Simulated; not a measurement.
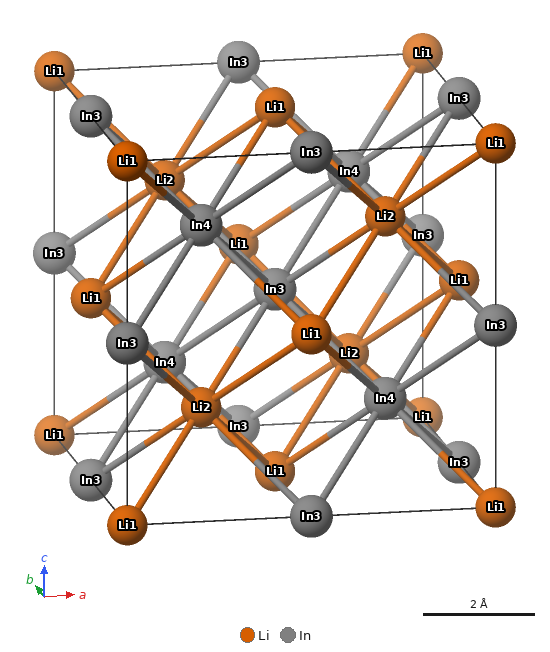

This is a symmetric starting cell of LiIn. The picture is a ball-and-stick view of the conventional cell (4 times the calculation's cell), seen slightly off an axis. Lengths and directions refer to the drawn axes.

The calculation used DFT PBEsol, scalar-relativistic, plane waves, PAW. Settings: plane-wave cutoff 420 eV; k-point mesh 12 × 12 × 12; occupations gaussian; smearing width 0.1 eV; no spin polarisation.

Now this is done to it. All lengths are scaled by −1.6 % (volume −4.8 %), the atoms keeping their fractional coordinates. No relaxation follows. The starting cell wasn't computed here and needn't be at equilibrium, so the pressure needn't be due to the change alone.

The input:
```yaml
crystal:
  lattice:
    - [0.0, 3.33779589, 3.33779589]
    - [3.33779589, 0.0, 3.33779589]
    - [3.33779589, 3.33779589, 0.0]
  atoms:
    - { symbol: Li, position: [0.0, 0.0, 0.0] }
    - { symbol: Li, position: [0.25, 0.25, 0.25] }
    - { symbol: In, position: [0.5, 0.5, 0.5] }
    - { symbol: In, position: [0.75, 0.75, 0.75] }
basis:
  ecutwfc: 420
kpoints:
  mp_grid: { grid: [12, 12, 12] }
hamiltonian:
  xc: pbesol
scf:
  occupations: { method: gaussian, width: 0.1 }
output:
  forces: true
  stress: true
  eigenvalues: true
```

Command:
```bash
dft run input.yaml --threads 1 --pin off --max-ram 1331MiB --backend cpu --events-out ev --progress --plain --runs-dir out
```

### Predict the response.

The pressure is 2.0 GPa (not all of it need come from the change, since the unchanged cell can be under pressure at this level too). All forces vanish by symmetry. Among the bonded contacts that change: In–Li 2.938 → 2.891 Å, In–In 2.938 → 2.891 Å, Li–Li 2.938 → 2.891 Å. The space group stays Fd-3m (No. 227).

The changed structure in the same view:

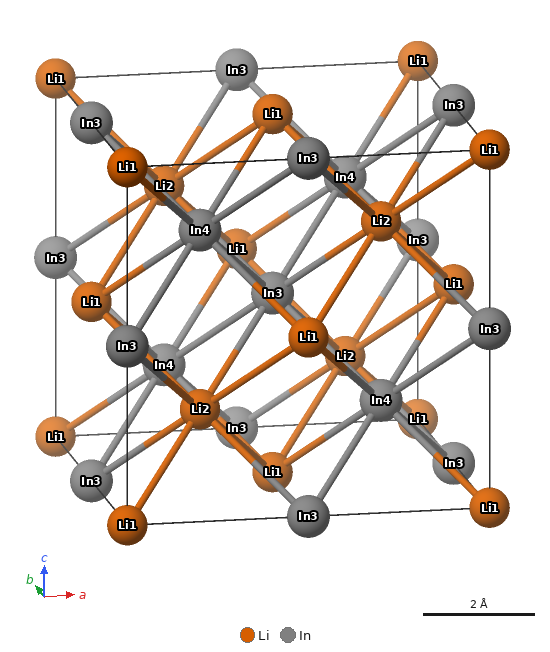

Time and hardware: the PBEsol single point behind this (4 atoms in its input) took 3.2 s of wall time on one thread (processor not recorded). The program was a development build.
